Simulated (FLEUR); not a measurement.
**Bi: 5 runs along one coordinate**

System: Bi (1 atom in the cell).
Method: Kohn-Sham DFT of a periodic cell, AM05, all-electron, no spin polarisation (FLEUR MaX-R8.1 (later development tree)).

The 5 runs differ only in the geometry, by an even scaling of the cell at fixed fractional positions. The structure derives from a Materials Project entry.

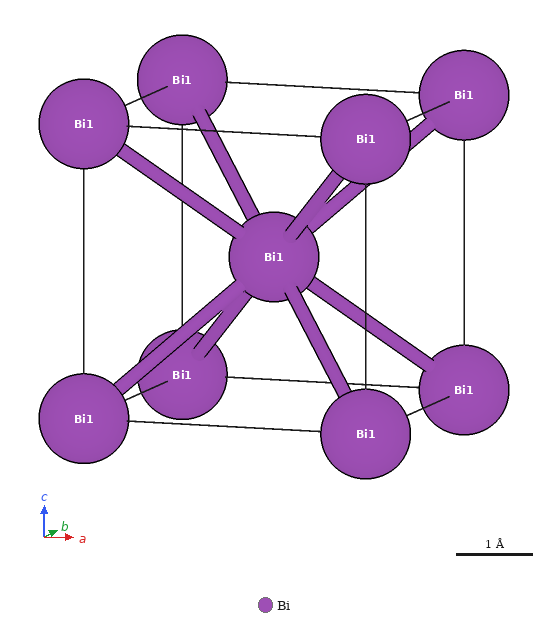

Figure 1. The structure of run 3 (ball-and-stick view of the cell 2 times as large as that of the calculation, set on its symmetry axes, seen slightly off an axis; atoms are numbered from 1 in the order of the input).

### Input of run 3
```
<?xml version="1.0" encoding="UTF-8" standalone="no"?>
<fleurInput fleurInputVersion="0.39">
   <comment>
      Bi                                                                                                  
   </comment>
   <calculationSetup>
      <cutoffs Kmax="4.1" Gmax="12.7" GmaxXC="12.7" numbands="0"/>
      <scfLoop itmax="60" minDistance="0.00001" maxIterBroyd="15" imix="Anderson" alpha="0.05" precondParam="0.0" spinf="2.0" sdNocoIR="T"/>
      <coreElectrons ctail="T" frcor="F" kcrel="0" coretail_lmax="0"/>
      <xcFunctional name="LibXC" relativisticCorrections="F">
         <LibXCName exchange="gga_x_am05" correlation="gga_c_am05"/>
      </xcFunctional>
      <magnetism jspins="1"/>
      <soc l_soc="F" theta="0.0" phi="0.0" spav="F"/>
      <expertModes spex="0" secvar="F"/>
      <geometryOptimization l_f="F" forcealpha="1.0" forcemix="BFGS" epsdisp="0.00001" epsforce="0.00001"/>
      <ldaU l_linMix="F" mixParam="0.05" spinf="1.0"/>
   </calculationSetup>
   <cell>
      <bzIntegration valenceElectrons="21.0" mode="hist" fermiSmearingEnergy="0.00183747">
         <kPointListSelection listName="default-1"/>
         <!-- k-points included here -->
         <xi:include xmlns:xi="http://www.w3.org/2001/XInclude" href="kpts.xml"> </xi:include>
      </bzIntegration>
      <!-- symmetry operations included here -->
      <xi:include xmlns:xi="http://www.w3.org/2001/XInclude" href="sym.xml"> </xi:include>
      <bulkLattice scale="1.0">
         <bravaisMatrix>
            <row-1>   -3.7443610400225311     3.7443610400225311     3.7443610400225311</row-1>
            <row-2>    3.7443610400225311    -3.7443610400225311     3.7443610400225311</row-2>
            <row-3>    3.7443610400225311     3.7443610400225311    -3.7443610400225311</row-3>
         </bravaisMatrix>
      </bulkLattice>
   </cell>
   <atomSpecies>
      <species name="Bismuth (Bi)" element="Bi" atomicNumber="83">
         <mtSphere radius="2.66" gridPoints="879" logIncrement="0.015"/>
         <atomicCutoffs lmax="11" lnonsphr="8"/>
         <electronConfig flipSpins="F">
            <coreConfig>(1s1/2) (2s1/2) (2p1/2) (2p3/2) (3s1/2) (3p1/2) (3p3/2) (4s1/2) (3d3/2) (3d5/2) (4p1/2) (4p3/2) (5s1/2) (4d3/2) (4d5/2) (4f5/2) (4f7/2)</coreConfig>
            <valenceConfig>(5p1/2) (5p3/2) (6s1/2) (5d3/2) (5d5/2) (6p1/2) (6p3/2)</valenceConfig>
            <stateOccupation state="(6p1/2)" spinUp="0.500000" spinDown="0.500000"/>
            <stateOccupation state="(6p3/2)" spinUp="1.000000" spinDown="1.000000"/>
         </electronConfig>
         <energyParameters s="6" p="6" d="5" f="5"/>
         <lo type="SCLO" l="1" n="5" eDeriv="0"/>
         <lo type="SCLO" l="1" n="5" eDeriv="1"/>
         <lo type="SCLO" l="0" n="6" eDeriv="2"/>
         <lo type="SCLO" l="2" n="5" eDeriv="2"/>
         <lo type="SCLO" l="3" n="5" eDeriv="2"/>
      </species>
   </atomSpecies>
   <atomGroups>
      <atomGroup species="Bismuth (Bi)">
         <relPos label="                   1">.0000000000 .0000000000 .0000000000</relPos>
         <force calculate="T" relaxXYZ="TTT"/>
      </atomGroup>
   </atomGroups>
   <output dos="F" band="F" slice="F">
      <checks vchk="F" cdinf="F"/>
      <bandDOS minEnergy="-.5*Htr" maxEnergy="0.5*Htr" sigma="0.015" storeEVData="T"/>
      <vacuumDOS vacdos="F" integ="F" star="F" nstars="0" locx1="0.0" locy1="0.0" locx2="0.0" locy2="0.0" nstm="0" tworkf="0.0"/>
      <unfoldingBand unfoldBand="F" supercellX="1" supercellY="1" supercellZ="1"/>
      <plotting iplot="0" polar="F">
         <plot TwoD="T" vec1="  1.0  0.0  0.0" vec2="  0.0  1.0  0.0" vec3="  0.0  0.0  1.0" zero="  0.0  0.0  0.0" file="plot"/>
      </plotting>
      <chargeDensitySlicing numkpt="0" minEigenval="0.0" maxEigenval="0.0" nnne="0" pallst="F"/>
      <specialOutput eonly="F"/>
      <moessbauerParams electricFieldGradient="T" isomerShift="T" coreHyperfine="T" valenceHyperfine="T"/>
      <magneticCircularDichroism mcd="F" energyLo="-10.0" energyUp="0.0"/>
   </output>
  <!-- We include the file relax.xml here to enable relaxations (see documentation) -->
  <xi:include xmlns:xi="http://www.w3.org/2001/XInclude" href="relax.xml"> <xi:fallback/> </xi:include>
</fleurInput>
```

Run 4 has the same physical settings and fractional positions; its lattice vectors (Å) are:
```
  -2.007505    2.007505    2.007505
   2.007505   -2.007505    2.007505
   2.007505    2.007505   -2.007505
```

### Results, with one run withheld

| run | volume per atom (Å³) | free energy per atom, from the lowest run given (meV) |
| --- | --- | --- |
| 1 | 29.250 | 4.21 |
| 2 | 29.872 | 0.00 |
| 3 | 31.117 | 5.39 |
| 4 | 32.362 | ? |
| 5 | 32.984 | 41.31 |

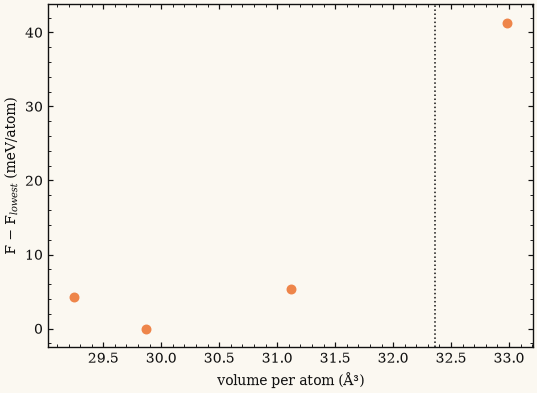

Figure 2. Free energy per atom of the runs given; the dotted line marks run 4.

What should run 4 give?

A quadratic polynomial in V^(−2/3) (the Birch–Murnaghan form), fitted to the 4 runs given, misses them by at most 0.03 meV per atom. With x = V^(−2/3) − 0.10188 Å⁻², it reads F = 2.0649 − 3245.6 x + 1.1169e+06 x² (meV per atom). At run 4 it gives 26.11 meV per atom, and the run itself gives 26.37. The fit has its minimum at 30.105 Å³ per atom, where V d²F/dV² gives 56.4 GPa: the bulk modulus at this level, since symmetry fixes the shape and the positions.

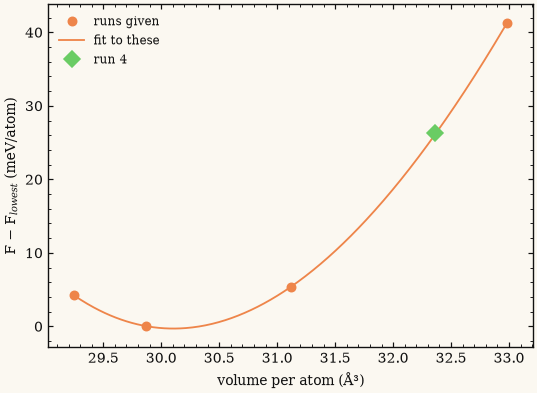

Figure 3. The fit and the withheld run.

### Output (run 4)
```
Welcome to FLEUR        (www.flapw.de)
      MaX-Release 8.1          (www.max-centre.eu)
 func_ids         135         120         135         120
The functional 'Armiento & Mattsson 05' is an exchange functional, it belongs to the 'GGA' family and is defined in the reference(s):
[1] R. Armiento and A. E. Mattsson.,  Phys. Rev. B 72, 085108 (2005)
[2] A. E. Mattsson, R. Armiento, J. Paier, G. Kresse, J. M. Wills, and T. R. Mattsson.,  J. Chem. Phys. 128, 084714 (2008)
The functional 'Armiento & Mattsson 05' is a correlation functional, it belongs to the 'GGA' family and is defined in the reference(s):
[1] R. Armiento and A. E. Mattsson.,  Phys. Rev. B 72, 085108 (2005)
[2] A. E. Mattsson, R. Armiento, J. Paier, G. Kresse, J. M. Wills, and T. R. Mattsson.,  J. Chem. Phys. 128, 084714 (2008)
 Using same functional for VXC and EXC

 ========== k-point set info ==========
 Selected k-point list: default-1
 k-point list type: mesh
 9 x 9 x 9
 Number of k points: 35

 ------------Calculation Setup---------------------------
 Number of MPI-tasks      :            1
 Number of PE/node        :            1
 Number of OMP-threads    :            1
 Most efficient MPI parallelization for:
           1           5           7          35
 Additional eigenvalue parallelization possible
 Number of basis functions:          296
 Approximate size of matrices (H+S) per k-point:         0.001 GB
 --------------------------------------------------------

 Iteration:     1   Distance:      11.90623392 me/bohr^3

 Iteration:     2   Distance:      11.23219766 me/bohr^3

 Iteration:     3   Distance:       3.46784343 me/bohr^3

 Iteration:     4   Distance:       0.31659705 me/bohr^3

 Iteration:     5   Distance:       0.28806893 me/bohr^3

 Iteration:     6   Distance:       0.06935896 me/bohr^3

 Iteration:     7   Distance:       0.00508491 me/bohr^3

 Iteration:     8   Distance:       0.00339762 me/bohr^3

 Iteration:     9   Distance:       0.00055218 me/bohr^3

 Iteration:    10   Distance:       0.00024892 me/bohr^3

 Iteration:    11   Distance:       0.00002989 me/bohr^3

 Iteration:    12   Distance:       0.00000364 me/bohr^3

 ********************************************************************
 Run finished successfully
 Stop message:
   all done
 ********************************************************************
```

Notes: Spin–orbit coupling is left out, which matters for Bi.

Wall times: AM05 equation of state (4 runs), 12 to 14 s each; AM05 band structure, 15 s. They ran on one thread of Arm Neoverse V1. Launch command of the longest: `inpgen -f crystal.txt -profile fastHighL; fleur_MPI; fleur_MPI (bands)`. The times give a sense of scale, and aren't a controlled comparison. The hosts were shared, so the times are rough.
